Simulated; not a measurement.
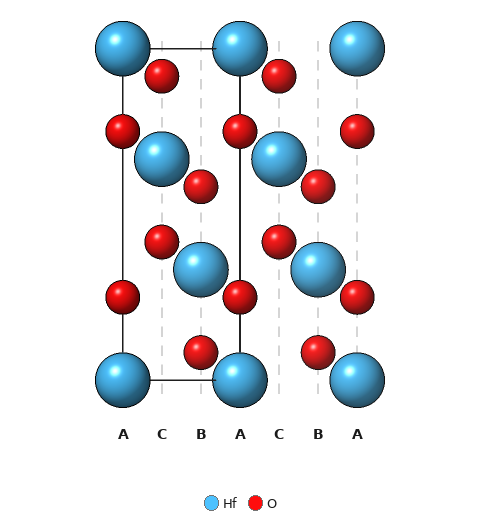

Projection along an edge of the hexagonal mesh, stacking direction [111] upwards. The dashed lines mark the three columns A (0, 0), B (1/3, 2/3) and C (2/3, 1/3). The box is the hexagonal cell of the face-centred cubic lattice. The sequence starts with the first layer at or above the cell's origin.

HfO₂: a calculation's input that goes back to an entry of the Crystallography Open Database (an earlier step may have relaxed or displaced it).

Read off the stacking sequence over one period.

Answer. Hf(A) – O(B) – O(A) – Hf(B) – O(C) – O(B) – Hf(C) – O(A) – O(C) (nine layers in 8.86 Å).

Heights of the layers:

| layer | atoms (column) | height (Å) | to next (Å) |
| --- | --- | --- | --- |
| 1 | Hf(A) | 0.00 | 0.74 |
| 2 | O(B) | 0.74 | 1.48 |
| 3 | O(A) | 2.21 | 0.74 |
| 4 | Hf(B) | 2.95 | 0.74 |
| 5 | O(C) | 3.69 | 1.48 |
| 6 | O(B) | 5.17 | 0.74 |
| 7 | Hf(C) | 5.91 | 0.74 |
| 8 | O(A) | 6.64 | 1.48 |
| 9 | O(C) | 8.12 | 0.74 |

The PBE single point behind this (18 atoms in its input) took 2.8 s on 4 threads of Arm Neoverse V2. Launch command: `dft run input.yaml --threads 4 --pin off --max-ram 5120MiB --backend cpu --events-out ev --progress --plain --runs-dir out`. The host was shared, so the time is rough. The program was a development build.
